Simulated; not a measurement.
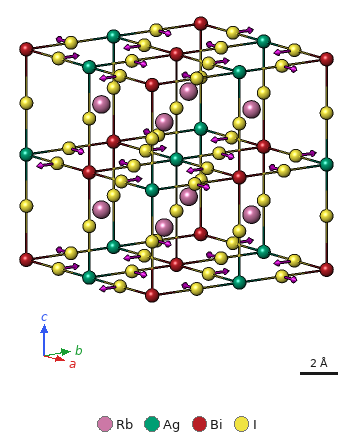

One vibrational mode of a crystal of Rb$_{2}$AgBiI$_{6}$ at the zone centre. Displacements are drawn as purple arrows; their common scale and sign are arbitrary. Style: ball-and-stick. Shown: the conventional cell (4 times the calculation's cell), from a free direction. Lengths and directions refer to the drawn axes. Only the shorter bonds are drawn.

All numbers below come from DFT PBEsol, scalar-relativistic, plane waves, PAW. Settings: plane-wave cutoff 420 eV; k-point mesh 4 × 4 × 4; occupations gaussian; smearing width 0.05 eV; no spin polarisation.

Frequencies are those without the non-analytic (LO–TO) term.

Question: Give the symmetry, activity and frequency of this mode.

Answer: This is the T₁g mode (triply degenerate; one member of the set is drawn) at 29i cm⁻¹, the lowest optical level, silent by symmetry (neither infrared- nor Raman-active). The Rb and Ag and Bi atoms stay at rest; atoms of one kind move against one another, with no net shift of their sublattice. The frequency is imaginary, so the structure is unstable against this distortion. Freezing in the drawn pattern lowers the space group from Fm-3m to I4/m (No. 87).

Cost: the PBEsol phonon run behind this took 52 s of wall time on 2 threads of AMD EPYC 9R45 (Zen 5), with a peak memory of 1.4 GiB. The command was `dft run input.yaml --threads 2 --pin off --max-ram 5120MiB --backend cpu --events-out ev --progress --plain --runs-dir out`. The host was shared with other jobs. The program was a development build.
